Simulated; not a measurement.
# Run report: Sn₁₅O₃₂, single-point calculation (part 3 of 3)

The same run, continued: Sn₁₅O₃₂ (defect cell, 47 atoms in the cell); DFT PBE, scalar-relativistic, plane waves, PAW, spin-polarised; cutoff 420 eV, 2×2×1 k-mesh, Gaussian smearing of 0.05 eV, collinear spins. The structure derives from a Materials Project entry.

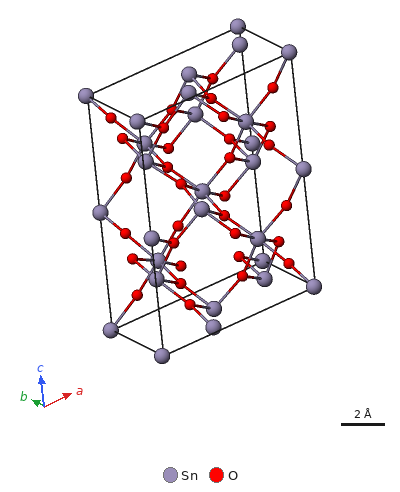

The input geometry (ball-and-stick view of the cell of the calculation, seen slightly off an axis).

## What the program printed, continued
```
  k-point 0 ↑: bands = ["-14.1309", "-14.1210", "-14.0815", "-14.0679", "-14.0672", "-14.0508", "-14.0106", "-13.9921", "-13.9732", "-13.9571", "-13.9526", "-13.8818", "-13.8593", "-13.8270", "-13.7257", "-13.7119", "-13.6857", "-13.6400", "-13.5905", "-13.5631", "-13.5141", "-13.4480", "-13.4427", "-13.4414", "-13.4370", "-13.4207", "-13.4039", "-13.3682", "-13.3507", "-13.3495", "-13.3321", "-13.3307", "-13.3176", "-13.3161", "-13.2962", "-13.2863", "-13.2774", "-13.2740", "-13.2601", "-13.2587",
      "-13.2564", "-13.2324", "-13.2317", "-13.2221", "-13.2188", "-13.2132", "-13.2087", "-13.2056", "-13.1987", "-13.1967", "-13.1951", "-13.1783", "-13.1738", "-13.1735", "-13.1685", "-13.1612", "-13.1489", "-13.1474", "-13.1436", "-13.1406", "-13.1381", "-13.1340", "-13.1216", "-13.1203", "-13.1124", "-13.0967", "-13.0949", "-13.0848", "-13.0795", "-13.0723", "-13.0680", "-13.0557", "-13.0537", "-13.0290", "-13.0266", "-12.0222", "-11.3330", "-11.2802", "-10.9918", "-10.9213",
      "-10.8500", "-10.8320", "-10.8180", "-10.5272", "-10.4658", "-10.4573", "-10.3375", "-10.2393", "-10.2144", "-10.1739", "-10.1269", "-10.0001", "-9.9583", "-9.8627", "-9.4294", "-9.3675", "-9.2257", "-9.1535", "-9.0560", "-9.0144", "-8.9895", "-8.8923", "-8.8548", "-8.8262", "-8.6146", "-8.5629", "-8.5532", "-1.2084", "-0.9983", "-0.5354", "-0.5211", "-0.1056", "-0.0569", "-0.0407", "0.0646", "0.2020", "0.4480", "0.7273", "0.7812", "0.9815",
      "1.3813", "1.5949", "1.6223", "1.8451", "1.8619", "2.1589", "2.1641", "2.2874", "2.6576", "2.6994", "2.7019", "2.7038", "2.8625", "2.9083", "3.0381", "3.0687", "3.1604", "3.2271", "3.2972", "3.3276", "3.3542", "3.3600", "3.3789", "3.4194", "3.4297", "3.5582", "3.6210", "3.6334", "3.6872", "3.8372", "4.0407", "4.1445", "4.2380", "4.3622", "4.4298", "4.5623", "4.7156", "4.8226", "4.8703", "4.8781",
      "4.9613", "4.9946", "5.0461", "5.0902", "5.1119", "5.1755", "5.1944", "5.2221", "5.2820", "5.3021", "5.3757", "5.3863", "5.4326", "5.4378", "5.4810", "5.5140", "5.5212", "5.5393", "5.5728", "5.5854", "5.5967", "5.6069", "5.6262", "5.6499", "5.6707", "5.7162", "5.7273", "5.7334", "5.7920", "5.8260", "5.8492", "5.8637", "5.8707", "5.8913", "5.9514", "5.9578", "5.9938", "6.0172", "6.0399", "6.1222",
      "6.1515", "6.2112", "6.3931", "8.1775", "10.8730", "10.9389", "11.2737", "11.3454", "11.5636", "11.6226", "11.6432", "11.6685", "11.9671", "12.1633", "12.3738", "12.6148", "13.2353", "13.5207", "13.9529", "14.0654", "14.1448", "14.2484", "14.5294", "14.6605", "14.7257", "14.7989", "14.8572", "15.0531", "15.0802", "15.1108", "15.2888", "15.3390", "15.4185", "15.6038", "15.9231", "15.9268", "16.0479", "16.2489", "16.2991", "16.3447",
      "16.4425", "16.5326", "16.6149", "16.6867", "16.7426", "16.8062", "17.0825", "17.2029", "17.2613", "17.3118"]
  k-point 1 ↑: bands = ["-14.1962", "-14.1724", "-14.0939", "-14.0798", "-14.0453", "-14.0404", "-14.0172", "-14.0080", "-13.9325", "-13.8978", "-13.8516", "-13.8207", "-13.8114", "-13.7877", "-13.7420", "-13.7231", "-13.6965", "-13.6368", "-13.6068", "-13.5613", "-13.5476", "-13.5316", "-13.5219", "-13.5089", "-13.4468", "-13.4333", "-13.3768", "-13.3579", "-13.3425", "-13.3386", "-13.3305", "-13.3256", "-13.3220", "-13.3118", "-13.3026", "-13.2945", "-13.2875", "-13.2777", "-13.2581", "-13.2576",
      "-13.2429", "-13.2384", "-13.2337", "-13.2237", "-13.2161", "-13.2130", "-13.2046", "-13.2013", "-13.1955", "-13.1921", "-13.1840", "-13.1800", "-13.1782", "-13.1748", "-13.1691", "-13.1593", "-13.1591", "-13.1459", "-13.1423", "-13.1393", "-13.1335", "-13.1283", "-13.1202", "-13.1184", "-13.1102", "-13.0981", "-13.0955", "-13.0811", "-13.0802", "-13.0747", "-13.0637", "-13.0592", "-13.0518", "-13.0287", "-13.0255", "-11.7492", "-11.6462", "-11.2056", "-11.1853", "-10.8652",
      "-10.8138", "-10.7873", "-10.7328", "-10.6984", "-10.5689", "-10.3345", "-10.3279", "-10.1846", "-10.0796", "-10.0259", "-9.9890", "-9.8480", "-9.8089", "-9.7636", "-9.7023", "-9.6658", "-9.6397", "-9.4518", "-9.3981", "-8.8399", "-8.7906", "-8.7569", "-8.6919", "-8.6504", "-8.6026", "-8.5482", "-8.5055", "-1.1946", "-1.1076", "-0.5786", "-0.5337", "-0.4660", "-0.2419", "-0.1021", "0.1540", "0.4984", "0.5553", "0.5769", "0.8077", "0.8867",
      "1.4934", "1.5947", "1.9983", "2.0572", "2.0900", "2.1744", "2.2632", "2.3136", "2.3387", "2.3839", "2.4773", "2.5694", "2.6417", "2.7002", "2.8138", "3.0309", "3.1121", "3.1745", "3.2948", "3.4289", "3.4971", "3.5341", "3.7356", "3.8201", "3.8693", "3.9304", "4.0107", "4.0445", "4.0825", "4.1333", "4.1931", "4.2549", "4.3006", "4.3270", "4.4015", "4.4679", "4.5245", "4.5430", "4.6450", "4.6869",
      "4.6993", "4.7307", "4.7801", "4.8426", "4.8933", "4.9499", "4.9779", "5.0587", "5.1157", "5.2281", "5.3081", "5.3478", "5.3927", "5.4396", "5.4579", "5.4781", "5.4979", "5.5243", "5.5631", "5.5792", "5.5980", "5.6322", "5.6706", "5.6804", "5.6979", "5.7078", "5.7515", "5.7907", "5.8014", "5.8101", "5.8413", "5.8529", "5.8803", "5.8942", "5.9304", "5.9635", "6.0114", "6.0340", "6.0742", "6.1115",
      "6.1371", "6.1981", "6.3719", "9.5761", "9.8328", "10.8741", "11.0376", "11.3007", "11.3927", "11.5590", "11.8083", "12.2624", "12.3427", "12.3537", "12.3774", "12.4922", "12.7958", "13.1356", "14.0854", "14.0974", "14.2660", "14.4815", "14.6200", "14.6623", "14.7936", "14.8421", "14.8680", "14.9400", "14.9865", "15.0888", "15.1142", "15.2293", "15.3913", "15.4140", "15.6030", "15.6835", "15.8217", "16.0457", "16.4862", "16.5635",
      "16.7325", "16.8314", "16.9335", "17.0084", "17.0653", "17.1047", "17.1347", "17.1616", "17.2614", "17.3403"]
  k-point 2 ↑: bands = ["-14.1965", "-14.1724", "-14.0945", "-14.0799", "-14.0457", "-14.0398", "-14.0177", "-14.0076", "-13.9329", "-13.8960", "-13.8516", "-13.8216", "-13.8111", "-13.7872", "-13.7425", "-13.7230", "-13.6961", "-13.6363", "-13.6064", "-13.5611", "-13.5476", "-13.5322", "-13.5223", "-13.5091", "-13.4469", "-13.4335", "-13.3761", "-13.3577", "-13.3419", "-13.3382", "-13.3304", "-13.3258", "-13.3220", "-13.3122", "-13.3031", "-13.2949", "-13.2874", "-13.2775", "-13.2587", "-13.2579",
      "-13.2432", "-13.2384", "-13.2333", "-13.2236", "-13.2165", "-13.2128", "-13.2050", "-13.2019", "-13.1943", "-13.1916", "-13.1842", "-13.1803", "-13.1780", "-13.1752", "-13.1683", "-13.1594", "-13.1593", "-13.1461", "-13.1422", "-13.1394", "-13.1332", "-13.1278", "-13.1204", "-13.1184", "-13.1110", "-13.0985", "-13.0949", "-13.0813", "-13.0802", "-13.0748", "-13.0634", "-13.0594", "-13.0518", "-13.0277", "-13.0263", "-11.7476", "-11.6483", "-11.2049", "-11.1856", "-10.8668",
      "-10.8144", "-10.7880", "-10.7324", "-10.6956", "-10.5683", "-10.3362", "-10.3277", "-10.1826", "-10.0800", "-10.0257", "-9.9884", "-9.8505", "-9.8105", "-9.7634", "-9.7017", "-9.6639", "-9.6400", "-9.4531", "-9.3965", "-8.8415", "-8.7897", "-8.7568", "-8.6921", "-8.6513", "-8.6011", "-8.5480", "-8.5063", "-1.1985", "-1.1054", "-0.5788", "-0.5315", "-0.4649", "-0.2417", "-0.1022", "0.1534", "0.5003", "0.5533", "0.5773", "0.8079", "0.8882",
      "1.4874", "1.5931", "2.0081", "2.0565", "2.0894", "2.1765", "2.2644", "2.3075", "2.3410", "2.3793", "2.4804", "2.5680", "2.6395", "2.7035", "2.8136", "3.0285", "3.1104", "3.1705", "3.2954", "3.4289", "3.4962", "3.5359", "3.7374", "3.8302", "3.8911", "3.9326", "4.0071", "4.0432", "4.0822", "4.1313", "4.1887", "4.2445", "4.3027", "4.3269", "4.4013", "4.4677", "4.5204", "4.5457", "4.6389", "4.6821",
      "4.6953", "4.7257", "4.7794", "4.8415", "4.8912", "4.9528", "4.9820", "5.0633", "5.1143", "5.2278", "5.3051", "5.3549", "5.3884", "5.4268", "5.4524", "5.4763", "5.4924", "5.5310", "5.5631", "5.5753", "5.5989", "5.6341", "5.6765", "5.6895", "5.6967", "5.7120", "5.7513", "5.7906", "5.8022", "5.8105", "5.8388", "5.8537", "5.8832", "5.8931", "5.9297", "5.9602", "6.0103", "6.0344", "6.0761", "6.1189",
      "6.1409", "6.1980", "6.3707", "9.5750", "9.8329", "10.8726", "11.0385", "11.3034", "11.3892", "11.5592", "11.8064", "12.2576", "12.3381", "12.3544", "12.3814", "12.4921", "12.8086", "13.1351", "14.0914", "14.0990", "14.2580", "14.4774", "14.6225", "14.6589", "14.7825", "14.8399", "14.8652", "14.9450", "14.9845", "15.0895", "15.1159", "15.2464", "15.3849", "15.4048", "15.6066", "15.6993", "15.8201", "16.0560", "16.4864", "16.5620",
      "16.7298", "16.8384", "16.9178", "17.0199", "17.0600", "17.1004", "17.1276", "17.1678", "17.2529", "17.3366"]
  k-point 3 ↓: bands = ["-14.2348", "-14.1984", "-14.0796", "-14.0701", "-14.0368", "-14.0001", "-13.9299", "-13.8857", "-13.8670", "-13.8522", "-13.8307", "-13.8204", "-13.8066", "-13.7474", "-13.7119", "-13.6941", "-13.6665", "-13.6618", "-13.6028", "-13.5474", "-13.5379", "-13.5206", "-13.4791", "-13.4658", "-13.4520", "-13.4252", "-13.4062", "-13.3870", "-13.3707", "-13.3592", "-13.3465", "-13.3449", "-13.3308", "-13.3217", "-13.3184", "-13.3040", "-13.2992", "-13.2776", "-13.2673", "-13.2651",
      "-13.2537", "-13.2495", "-13.2266", "-13.2201", "-13.2138", "-13.2115", "-13.2002", "-13.1949", "-13.1895", "-13.1815", "-13.1797", "-13.1772", "-13.1756", "-13.1754", "-13.1684", "-13.1608", "-13.1584", "-13.1571", "-13.1492", "-13.1365", "-13.1329", "-13.1262", "-13.1131", "-13.1101", "-13.1026", "-13.0992", "-13.0981", "-13.0844", "-13.0826", "-13.0713", "-13.0700", "-13.0603", "-13.0553", "-13.0301", "-13.0255", "-11.3621", "-11.3157", "-11.2241", "-11.2120", "-11.1140",
      "-10.9385", "-10.7038", "-10.4403", "-10.2924", "-10.2849", "-10.2562", "-10.1529", "-10.1190", "-10.0691", "-9.9618", "-9.8252", "-9.7740", "-9.6142", "-9.5446", "-9.4126", "-9.2734", "-9.1190", "-9.0774", "-8.9765", "-8.9601", "-8.9068", "-8.7221", "-8.6103", "-8.4454", "-8.3951", "-8.1390", "-8.0599", "-1.1589", "-1.0252", "-0.7922", "-0.7897", "-0.4848", "-0.3742", "-0.0589", "0.3696", "0.7461", "0.7738", "0.8648", "0.9178", "0.9990",
      "1.3836", "1.3849", "1.8500", "1.8727", "1.9043", "2.0636", "2.2659", "2.3554", "2.4163", "2.9175", "2.9857", "2.9970", "3.0807", "3.2246", "3.2769", "3.3321", "3.3433", "3.4157", "3.4833", "3.5346", "3.5675", "3.5845", "3.5858", "3.7402", "3.7584", "3.7677", "3.8484", "3.9947", "4.0749", "4.1082", "4.2896", "4.3707", "4.4586", "4.4617", "4.5126", "4.7691", "4.7899", "4.8352", "4.9424", "4.9528",
      "5.0846", "5.0896", "5.1226", "5.1656", "5.1856", "5.2620", "5.3069", "5.3119", "5.3415", "5.4164", "5.4244", "5.4596", "5.5063", "5.5154", "5.5445", "5.5615", "5.5881", "5.6224", "5.6376", "5.6650", "5.6830", "5.7509", "5.7712", "5.8317", "5.8370", "5.8718", "5.8999", "5.9985", "6.0263", "6.0397", "6.0855", "6.0935", "6.0965", "6.1554", "6.1990", "6.2052", "6.3491", "6.5072", "6.5561", "6.6843",
      "6.7505", "6.8358", "6.8992", "10.5367", "10.5514", "10.6530", "10.7787", "10.9717", "11.1136", "11.3809", "11.7145", "12.2499", "12.2565", "12.4328", "12.5655", "12.6009", "13.3132", "13.6260", "14.0413", "14.1104", "14.1275", "14.1791", "14.4954", "14.5121", "14.8645", "14.9777", "15.0524", "15.0992", "15.1885", "15.2172", "15.3933", "15.4966", "15.5277", "15.5303", "15.8914", "16.0218", "16.1215", "16.1414", "16.2067", "16.2938",
      "16.4654", "16.5873", "16.6701", "16.8075", "16.9100", "17.0622", "17.1230", "17.1319", "17.2746", "17.2857"]
--- Löwdin populations: 47 sites ---
  site symbol       q [e]    m [muB]
     0     Sn     12.2409    -0.0066
     1     Sn     12.2529    -0.0137
     2     Sn     12.2531    -0.0148
     3     Sn     12.2417    -0.0038
     4     Sn     12.2406    -0.0036
     5     Sn     12.2531    -0.0148
     6     Sn     12.2532    -0.0135
     7     Sn     12.2367    -0.0286
     8     Sn     12.2409    -0.0045
     9     Sn     12.2359    -0.0273
    10     Sn     12.2365    -0.0272
    11     Sn     12.2362    -0.0286
    12     Sn     12.2413    -0.0043
    13     Sn     12.2400    -0.0035
    14     Sn     12.2398    -0.0036
    15      O      6.8019     0.0214
    16      O      6.5654     0.5515
    17      O      6.8079     0.0057
    18      O      6.8027     0.0282
    19      O      6.8027     0.0290
    20      O      6.8086     0.0109
    21      O      6.6194     0.4292
    22      O      6.7917     0.0594
    23      O      6.5860     0.6058
    24      O      6.7897     0.0641
    25      O      6.8114     0.0036
    26      O      6.8058     0.0201
    27      O      6.7891     0.0641
    28      O      6.8087     0.0165
    29      O      6.7817     0.0799
    30      O      6.7703     0.1202
    31      O      6.5654     0.5520
    32      O      6.8025     0.0212
    33      O      6.6214     0.4246
    34      O      6.7915     0.0604
    35      O      6.8086     0.0108
    36      O      6.8023     0.0304
    37      O      6.8072     0.0060
    38      O      6.8024     0.0285
    39      O      6.5866     0.6046
    40      O      6.7884     0.0677
    41      O      6.7662     0.1315
    42      O      6.7845     0.0721
    43      O      6.7916     0.0573
    44      O      6.8085     0.0168
    45      O      6.8055     0.0202
    46      O      6.8115     0.0040
  spilling = 0.005150 (of n_electrons = 402.000000)
--- Bader charges: 47 sites ---
  site symbol  charge [e]  shift [e]    m [muB]
     0     Sn      2.4826     0.0149    -0.0023
     1     Sn      2.4561     0.0147    -0.0057
     2     Sn      2.4569     0.0148    -0.0067
     3     Sn      2.4824     0.0148    -0.0014
     4     Sn      2.4867     0.0155    -0.0015
     5     Sn      2.4567     0.0148    -0.0066
     6     Sn      2.4559     0.0148    -0.0057
     7     Sn      2.4831     0.0151    -0.0115
     8     Sn      2.4859     0.0157    -0.0014
     9     Sn      2.4845     0.0154    -0.0106
    10     Sn      2.4839     0.0153    -0.0105
    11     Sn      2.4835     0.0152    -0.0115
    12     Sn      2.4853     0.0157    -0.0014
    13     Sn      2.4871     0.0156    -0.0015
    14     Sn      2.4873     0.0156    -0.0016
    15      O     -1.2305     0.0073     0.0201
    16      O     -0.8555     0.0049     0.5364
    17      O     -1.2378     0.0074     0.0050
    18      O     -1.2295     0.0076     0.0270
    19      O     -1.2303     0.0075     0.0281
    20      O     -1.2309     0.0076     0.0095
    21      O     -0.9245     0.0059     0.4165
    22      O     -1.2090     0.0074     0.0566
    23      O     -0.9025     0.0064     0.5861
    24      O     -1.2124     0.0071     0.0622
    25      O     -1.2421     0.0079     0.0033
    26      O     -1.2360     0.0077     0.0184
    27      O     -1.2120     0.0073     0.0623
    28      O     -1.2393     0.0078     0.0158
    29      O     -1.2004     0.0072     0.0778
    30      O     -1.1854     0.0069     0.1155
    31      O     -0.8554     0.0049     0.5370
    32      O     -1.2313     0.0074     0.0198
    33      O     -0.9269     0.0059     0.4120
    34      O     -1.2087     0.0074     0.0577
    35      O     -1.2311     0.0077     0.0095
    36      O     -1.2298     0.0076     0.0295
    37      O     -1.2368     0.0073     0.0053
    38      O     -1.2289     0.0075     0.0273
    39      O     -0.9034     0.0065     0.5849
    40      O     -1.2105     0.0071     0.0657
    41      O     -1.1796     0.0068     0.1265
    42      O     -1.2044     0.0072     0.0702
    43      O     -1.2155     0.0074     0.0557
    44      O     -1.2391     0.0078     0.0161
    45      O     -1.2357     0.0077     0.0185
    46      O     -1.2423     0.0079     0.0037
  estimated error of the sums over rays = 6.0e-4 e
```

## Results in brief

| quantity | value |
| --- | --- |
| outcome | converged |
| electrons treated | 402 |
| free energy | −108504.7859 eV |
| Fermi energy | 6.651 eV |
| gap on the k-point mesh | 0.03 eV |
| net moment of the cell | 4.00 μB |
| integrated absolute moment | 4.32 μB |
| largest force (length of the vector) | 0.023 eV/Å |
| hardware | 4 threads of Intel Xeon @ 2.90GHz (Ice Lake), 192 GiB of memory available, shared host |
| wall time | 2.8 min (CPU time 11 min) |
| peak memory | 3.4 GiB |

## Remarks

The k-point mesh may be coarse for a cell of this size, so the results may not be converged.
